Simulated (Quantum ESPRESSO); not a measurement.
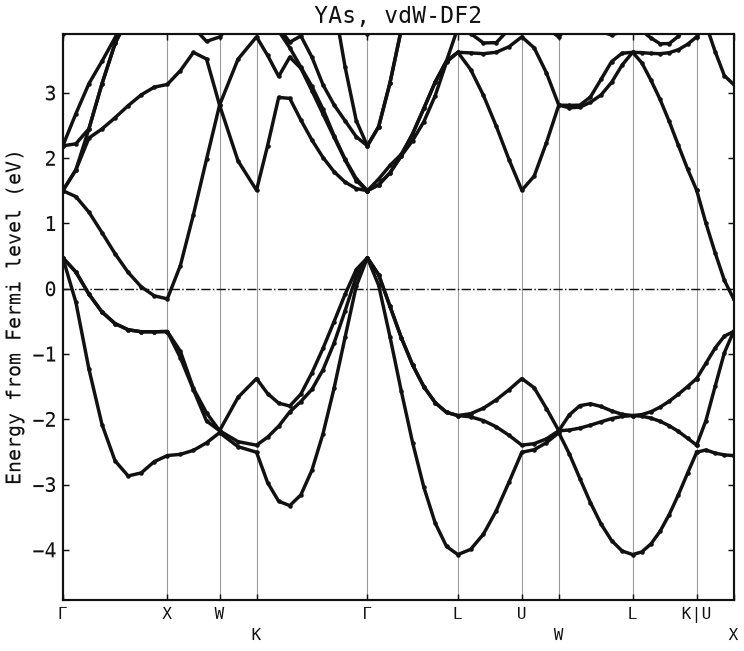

Band structure. Energies are counted from the Fermi level. The path has few k points, so lines between them are rough.

System: rocksalt YAs, space group Fm-3m, 2 atoms in the primitive cell.

```
Y As
1.0
     0.00000    2.90500    2.90500
     2.90500    0.00000    2.90500
     2.90500    2.90500    0.00000
Y As
1 1
Cartesian
  2.9050 2.9050 2.9050
  0.0000 0.0000 0.0000
```

Computed with Quantum ESPRESSO 7.5: vdW-DF2, PseudoDojo 0.4.1 SR PBE standard, no spin polarisation, no spin-orbit coupling, 8×8×8 k mesh, 1143 eV cutoff, Fermi-Dirac smearing of 0.05 eV.

Question: Is there a gap at the Fermi level?

Answer: A metal: bands cross the Fermi level along this path.

Question: Which levels at U lie nearest to the Fermi level?

Answer: At U the nearest levels lie 1.38 eV below and 1.51 eV above the Fermi level.

The potentials were made for another functional. Spin-orbit coupling is left out, which matters for As. The cell is at 5 GPa in this functional. Bands are joined in order of energy, so crossings between the computed points show as kinks or gaps.

Time and hardware: the vdW-DF2 band structure behind this (2 atoms in its input) needed 4.1 min of wall time on one thread of Intel Xeon Platinum 8259CL (Skylake/Cascade Lake). The host was shared with other jobs, which can slow a run.
